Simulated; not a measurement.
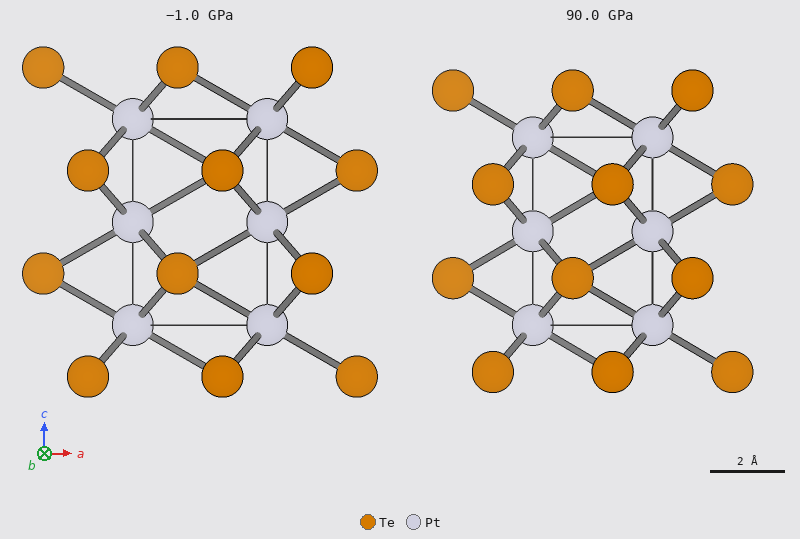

Crystalline TePt (set up in P6_3/mmc), relaxed (cell and atoms) at several target pressures. The picture shows the first and the last member. The picture is a ball-and-stick view of the cell of the calculation, seen along the b axis.

Computed with an electronic-structure code: DFT r2SCAN, scalar-relativistic, plane waves, PAW. (plane-wave cutoff 500 eV; k-point mesh 12 × 12 × 8; occupations gaussian; smearing width 0.1 eV; no spin polarisation; cell and atoms relaxed; force threshold 0.008 eV/Å)

```csv
pressure (GPa),volume (Å³/atom),a (Å),c (Å)
−1.0,22.061,4.250,5.642
0.0,21.886,4.238,5.629
1.0,21.721,4.226,5.617
4.0,?,?,?
12.0,20.274,4.124,5.507
25.0,19.079,4.035,5.412
50.0,17.527,3.915,5.280
90.0,15.943,3.786,5.139
```

**Estimate the missing row from the others, and compare with the calculation.**

Murnaghan's form V = V₀(1 + B′P/B₀)^(−1/B′), with V₀ = 21.886 Å³ from the row at zero pressure, fits the other rows with B₀ = 134 GPa and B′ = 4.30 (largest miss 0.016 Å³). At 4.0 GPa it gives 21.886 × (1 + 4.30 × 4.0/134)^(−1/4.30) = 21.280 Å³ per atom. The calculation gives 21.264 Å³/atom (a = 4.194 Å, c = 5.582 Å). The estimate is 0.016 Å³/atom too high. From the first member to the last: Te–Te 3.739 → 3.373 Å, Pt–Te 2.830 → 2.535 Å, Pt–Pt 2.821 → 2.569 Å.

The whole series:

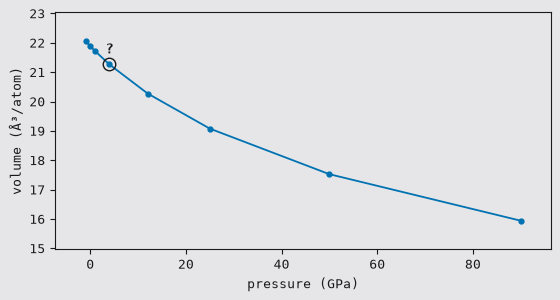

Each member starts from this one structure; whether another phase lies lower wasn't checked.

Time and hardware: 8 of the runs behind this (inputs of 4 atoms) took 66 to 84 s of wall time each (median 76 s), on one thread of Intel Xeon 6975P-C (Granite Rapids). Among them: r2SCAN cell relaxation, 84 s. Launch command: `dft run input.yaml --threads 1 --pin off --max-ram 2560MiB --backend cpu --events-out ev --progress --plain --runs-dir out`. The hosts were shared with other jobs. The program was a development build.
